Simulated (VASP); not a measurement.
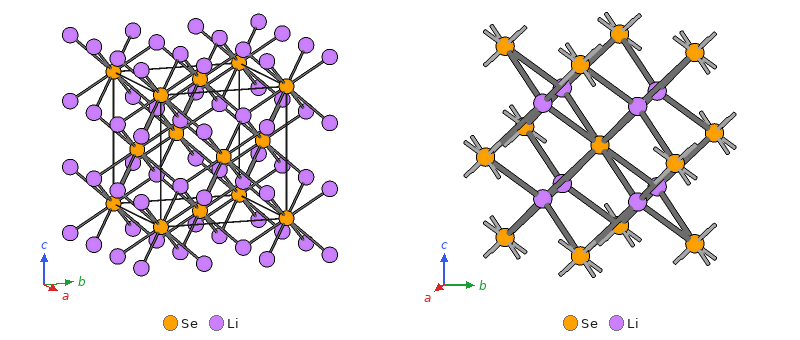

Left: the structure. Right: its underlying net. Nodes are coloured by element. Short stubs are edges that leave the cut-out.

System Li₂Se (space group Fm-3m, No. 225); source of the atomic positions: the end point of a relaxation with VASP Kohn-Sham DFT of a periodic cell, PBEsol, VASP PAW PBE potentials, recommended (VASP).

Bonds are taken as Li–Se below 2.9 Å. Atoms with one bond or none are removed and atoms with two bonds are replaced by edges, until no such atom is left.

The result is a binodal (4,8)-connected, three-periodic net: Li is a 4-connected node; Se is an 8-connected node, in the ratio 2:1. It is the flu net, known from fluorite. It is a single net, without interpenetration.

| node | links | point symbol | coordination sequence |
| --- | --- | --- | --- |
| Li | 4 | 4⁶ | 4 22 24 82 |
| Se | 8 | 4¹²·6¹²·8⁴ | 8 12 48 42 |

Cost: the PBEsol cell relaxation behind this (3 atoms in its input) took 30 s on one MPI rank of Intel Xeon 6975P-C (Granite Rapids). Launch command: `mpirun -np 1 vasp_std > vasp.out`. The host was shared with other jobs.
